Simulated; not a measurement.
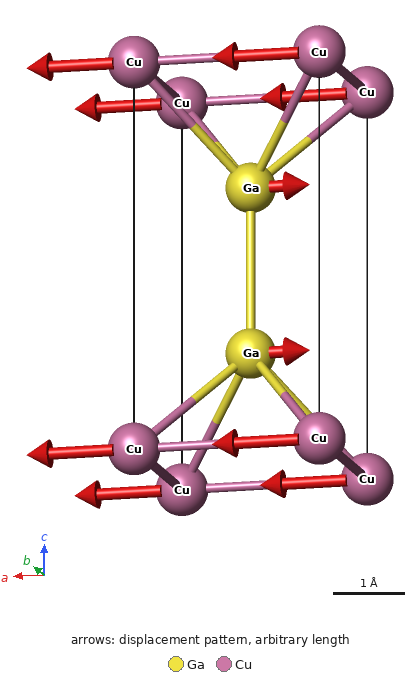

Lattice vibrations of a crystal of Ga2Cu relaxed at 8 GPa, at the zone centre. The optical levels lie at 82 (×2), 172 (×2), 225, 278 cm⁻¹. One mode is drawn. Displacements are drawn as red arrows; their common scale and sign are arbitrary. The picture is a ball-and-stick view of the cell of the calculation, seen from a free direction.

All numbers below come from an electronic-structure code, DFT LDA, scalar-relativistic, plane waves, PAW. Set-up: plane-wave cutoff 420 eV; k-point mesh 16 × 16 × 8; occupations fermi dirac; smearing width 0.15 eV; target pressure 8 GPa; no spin polarisation.

The frequencies depend somewhat on the k-mesh and the smearing.

Which of these frequencies is the drawn mode's?

The level at 172 cm⁻¹. This is the E_u mode (doubly degenerate; one member of the set is drawn), optical level 2 of 4, counted from below, infrared-active by symmetry. The Cu sublattice moves against the Ga sublattice, along a; the kinetic energy is shared as Cu 69 %, Ga 31 %. In this calculation the crystal has no gap, so free carriers would screen its infrared response.

Time and hardware: the LDA phonon run behind this took 4.6 min on one thread of Arm Neoverse V1, with a peak memory of 1.8 GiB. Command: `dft run input.yaml --threads 1 --pin off --max-ram 3072MiB --backend cpu --events-out ev --progress --plain --runs-dir out`. The host was shared, and the program was a development build.
